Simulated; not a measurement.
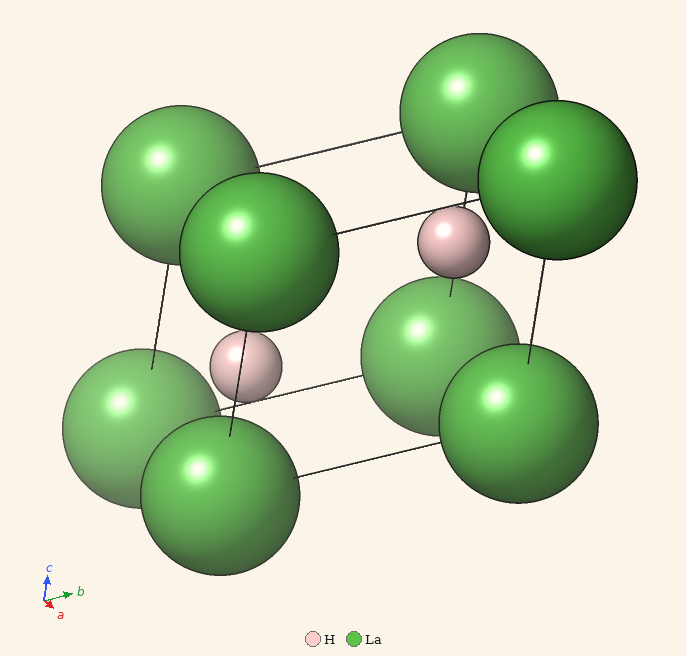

A spheres-only picture of a crystal structure, seen slightly off an axis. The edges of the simulation cell are marked.

```xyz
3
Lattice="0.0000 2.7981 2.7981 2.7981 0.0000 2.7981 2.7981 2.7981 0.0000" Properties=species:S:1:pos:R:3 pbc="T T T"
H     1.3991    1.3991    1.3991
H     4.1972    4.1972    4.1972
La    0.0000    0.0000    0.0000
```

Results below were computed with DFT, PAW plane waves, PBE; the settings were plane-wave cutoff 420 eV, 10×10×10 k-mesh, Fermi-Dirac smearing of 0.1 eV, no spin polarisation.

State the Bader charges by element.

La +1.48 e; H -0.74 e.

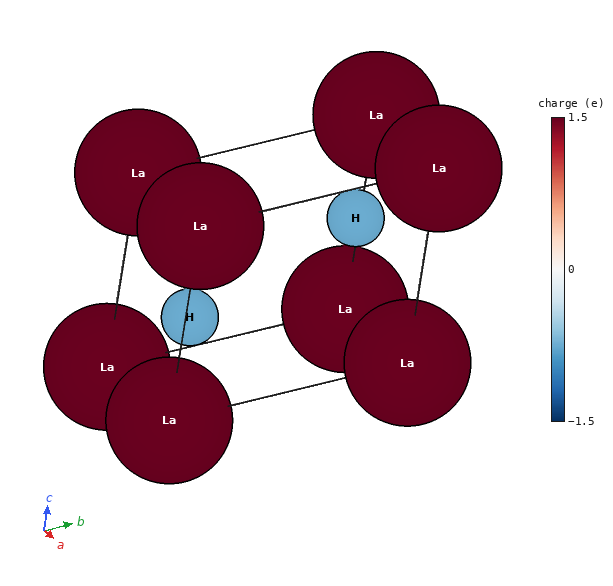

The atoms coloured by those charges.

Where the cell comes from: a structure as deposited in the Crystallography Open Database, scaled to 96.8 % of the listed volume. No relaxation was applied. A calculation with the program used it as input.

The run behind this (3 atoms in its input) needed 18 s of wall time on one thread (processor not recorded). The program was a development build.
